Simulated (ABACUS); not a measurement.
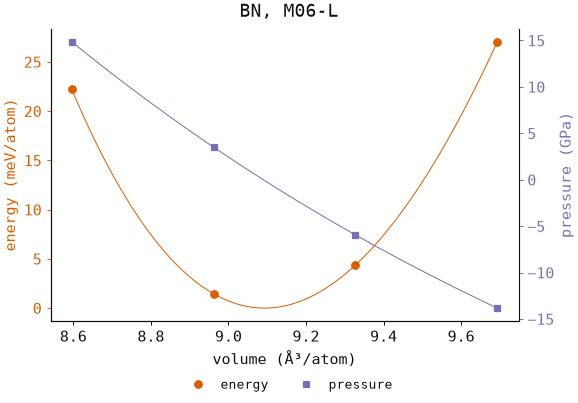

**Figure.** Energy and pressure against volume for BN, space group R3m (No. 160).

A third-order Birch–Murnaghan fit gives V0 = 9.09 Å³/atom, B0 = 241 GPa and B′ = 3.5. The energy is 22.23 meV/atom at volume 8.5960 Å³/atom and 27.02 meV/atom at 9.6933 Å³/atom; the lowest computed point is at volume 8.9618 Å³/atom (1.46 meV/atom), and no other minimum shows. The pressure falls from 14.85 GPa at volume 8.5960 Å³/atom to −13.82 GPa at 9.6933 Å³/atom, and changes sign near 9.10 Å³/atom.

How it was computed, with ABACUS 3.10.1: DFT in plane waves or numerical atomic orbitals with pseudopotentials, no spin polarisation; energies at scaled volumes of the given cell, shape and fractions fixed, counted from the fit's minimum, third-order Birch-Murnaghan fit. Level: M06-L.

```
         setting              value
          k mesh              8×8×8
     occupations        Fermi–Dirac
  smearing width            0.05 eV
      potentials  SG15 ONCV 1.2 PBE
     wave cutoff            1320 eV
  density cutoff            5279 eV
program settings           basis pw
```

Cell as given: a = 3.669 Å, b = 3.669 Å, c = 3.669 Å, α = 39.87°, β = 39.87°, γ = 39.87°; 2 atoms.

Keep in mind: the atomic fractions, and in a volume scan the shape, are frozen while scaling, which makes layered, chain and framework solids too stiff.

Input of the run:
```
INPUT_PARAMETERS
suffix              BN
calculation         scf
basis_type          pw
pseudo_dir          ./
symmetry            1
dft_functional      MGGA_X_M06_L+MGGA_C_M06_L
ecutwfc             97
pseudo_rcut         10
nspin               1
nbands              8
ks_solver           dav
smearing_method     fd
smearing_sigma      0.00367493
scf_thr             1e-08
scf_nmax            100
mixing_type         broyden
mixing_beta         0.7
cal_force           1
cal_stress          1
mixing_tau          1
kpar                4
```

Run as:
```bash
OMP_NUM_THREADS=1 mpirun -np 4 abacus > log
```

Run times: 5 timed runs behind this (M06-L equation of state; inputs of 2 atoms) took 33 s to 2.2 min of wall time each (median 33 s), on 4 MPI ranks of Intel Xeon Platinum 8375C (Ice Lake). The hosts were shared with other jobs, which can slow a run.
